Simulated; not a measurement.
**Zr₇ScO₁₆ (cell charge −1, with a compensating background) (cell with a defect): density, localisation and related maps**

The calculation's input:

```
crystal:
  lattice:
    - [4.2511900313, 0.0, 5.2149601458]
    - [-5.128211473, 5.2112568211, 0.0073775734]
    - [-5.128211473, -5.2112568211, 0.0073775734]
  atoms:
    - { symbol: Sc, position: [0.7933884159, 0.0155823514, 0.0555219879] }
    - { symbol: Zr, position: [0.789723579, 0.513508341, 0.5553287525] }
    - { symbol: Zr, position: [0.292337872, 0.5593963928, 0.0134158677] }
    - { symbol: Zr, position: [0.2889316962, 0.055141487, 0.5148187476] }
    - { symbol: Zr, position: [0.7111637663, 0.9444619227, 0.4842173739] }
    - { symbol: Zr, position: [0.7088524538, 0.442466164, 0.9856155734] }
    - { symbol: Zr, position: [0.2068811758, 0.4820812227, 0.4404278758] }
    - { symbol: Zr, position: [0.210841993, 0.9865002768, 0.9461200342] }
    - { symbol: O, position: [0.8448781612, 0.9743382882, 0.8027502227] }
    - { symbol: O, position: [0.8424752521, 0.4724161042, 0.3039514684] }
    - { symbol: O, position: [0.344388623, 0.8031628345, 0.4744188924] }
    - { symbol: O, position: [0.3418942333, 0.3046510534, 0.9746459364] }
    - { symbol: O, position: [0.0219276157, 0.3680995636, 0.1063947077] }
    - { symbol: O, position: [0.0187065419, 0.8601806656, 0.6047463762] }
    - { symbol: O, position: [0.4764786075, 0.8920097233, 0.1391454212] }
    - { symbol: O, position: [0.4805065684, 0.394325585, 0.6360297152] }
    - { symbol: O, position: [0.5203751128, 0.605197868, 0.3628842926] }
    - { symbol: O, position: [0.5167872544, 0.107568886, 0.8636651952] }
    - { symbol: O, position: [0.9830733942, 0.1388294011, 0.3978536327] }
    - { symbol: O, position: [0.9783473751, 0.6367579443, 0.8914746141] }
    - { symbol: O, position: [0.6553428384, 0.6946361085, 0.0250789924] }
    - { symbol: O, position: [0.6573971428, 0.1958217367, 0.5286680541] }
    - { symbol: O, position: [0.1547702403, 0.5258035509, 0.6940144488] }
    - { symbol: O, position: [0.1605300868, 0.0270625283, 0.1988118169] }
  host:
    lattice:
      - [5.128211473, 0.0, -0.0073775734]
      - [0.0, 5.2112568211, 0.0]
      - [-0.8770214417, 0.0, 5.2223377191]
    atoms:
      - { symbol: Zr, position: [0.7228106591, 0.9567564611, 0.7906129408] }
      - { symbol: Zr, position: [0.7228106591, 0.5432435389, 0.2906129408] }
      - { symbol: Zr, position: [0.2771893409, 0.4567564611, 0.7093870592] }
      - { symbol: Zr, position: [0.2771893409, 0.0432435389, 0.2093870592] }
      - { symbol: O, position: [0.0700262262, 0.163433851, 0.8412524452] }
      - { symbol: O, position: [0.0700262262, 0.336566149, 0.3412524452] }
      - { symbol: O, position: [0.5513853858, 0.2577270916, 0.0203441975] }
      - { symbol: O, position: [0.4486146142, 0.7577270916, 0.4796558025] }
      - { symbol: O, position: [0.5513853858, 0.2422729084, 0.5203441975] }
      - { symbol: O, position: [0.4486146142, 0.7422729084, 0.9796558025] }
      - { symbol: O, position: [0.9299737738, 0.663433851, 0.6587475548] }
      - { symbol: O, position: [0.9299737738, 0.836566149, 0.1587475548] }
total_charge: -1
basis:
  ecutwfc: 420
  xc_grid: 2
kpoints:
  mp_grid: { grid: [2, 2, 2], shift: [0.5, 0.5, 0.5] }
hamiltonian:
  xc: pbesol
scf:
  occupations: { method: gaussian, width: 0.02 }
output:
  forces: true
  stress: false
  eigenvalues: true
  charged_corrections:
    defect_position: [0.79061294, 0.01227937, 0.05552291]
    epsilon: [[23.2215, 0.0, 1.1992], [0.0, 21.386, 0.0], [1.1992, 0.0, 17.0449]]
  write_density: true
  write_potential: true
  elf: true
  volumetric_format: npy
relax:
  adjacent_minimum: "off"
  f_tol: 0.03
  max_steps: 40
```

Run with:

```sh
dft run input.yaml --threads 8 --pin off --max-ram 16384MiB --backend cpu --events-out ev --progress --plain --runs-dir out
```

The fields are those of the run's last geometry, not of the input's.

Method: DFT PBEsol, scalar-relativistic, plane waves, PAW.

The density is the valence pseudo-density of a PAW calculation; it isn't the true density close to the nuclei.

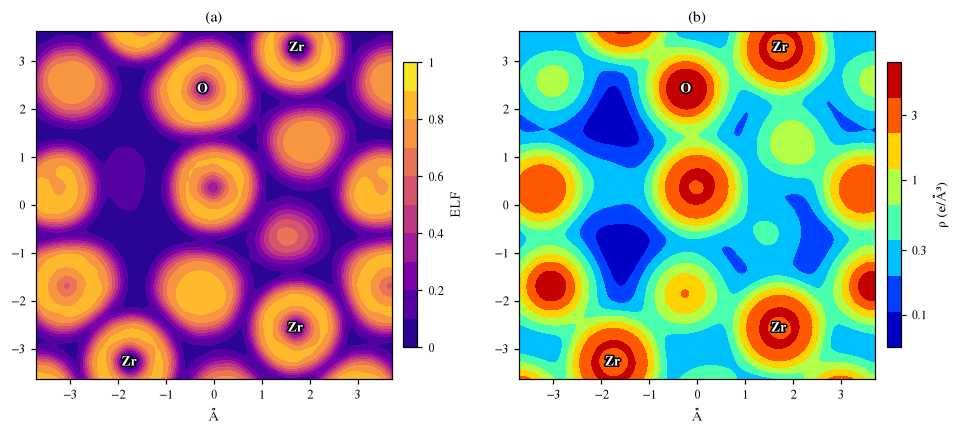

Figure 1. (a) ELF; (b) valence electron density on the (010) plane of the calculation cell.

Q: Interpret the plot.

A: Atoms in the plane: Zr and O. Atoms just off the plane (Zr, 0.3 Å away and O, 0.3 Å away) can leave unmarked features too. Zr–O (2.15 Å): ρ is about 0.61 e/Å³ halfway; the ELF peaks at about 0.85 in the valence shell of O, 0.6 Å from its nucleus, and drops to about 0.20 between the two atoms: no localised pair shows between them. Between the atoms the lowest density in this plane is 0.06 e/Å³. The features right at Zr lie inside the PAW spheres, where the map follows smoothed inner orbitals and isn't to be read closely.

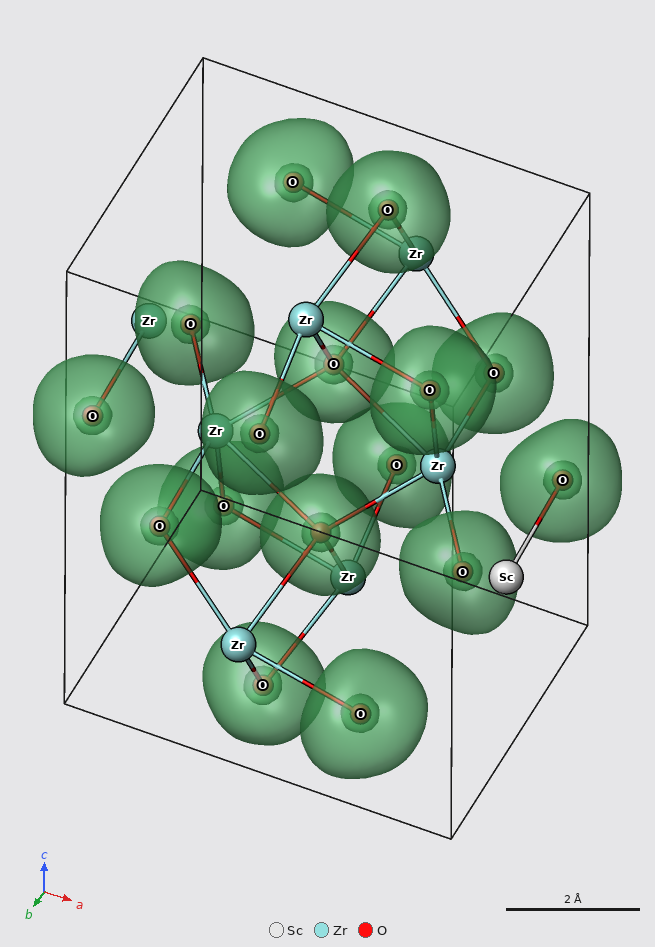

Figure 2. Isosurface of the electron localisation function at 0.6 (green), seen at an oblique angle. Only the valence region is drawn (cores and ρ < 0.01 e/Å³ removed). Sticks mark near contacts.

Q: Identify the bonds, lone pairs and shells in this picture.

A: The ELF exceeds this value in 16 regions wrapped around O (the valence shell of each), counted in one cell of 24 atoms. Any copies at cell faces, edges or corners count once. Profiles from the grid: Zr–O (2.03 Å): the ELF peaks at about 0.80 in the valence shell of O, 0.6 Å from its nucleus, and drops to about 0.25 between the two atoms; no localised pair shows between them. Sc–O (2.06 Å): the ELF peaks at about 0.85 in the valence shell of O, 0.6 Å from its nucleus, and is about 0.15 at the midpoint: no shared electron pair shows on this line.

Q: Metal or insulator at this level of theory?

A: It is gapped, with a Kohn–Sham gap of 3.8 eV on the k-point mesh (the band edges may lie off the mesh, which would make the gap smaller).

The PBEsol relaxation behind this (24 atoms in its input) took 13 s of wall time on 8 threads of Arm Neoverse V2, with a peak memory of 0.95 GiB. The machine was shared with other jobs. The program was a development build.
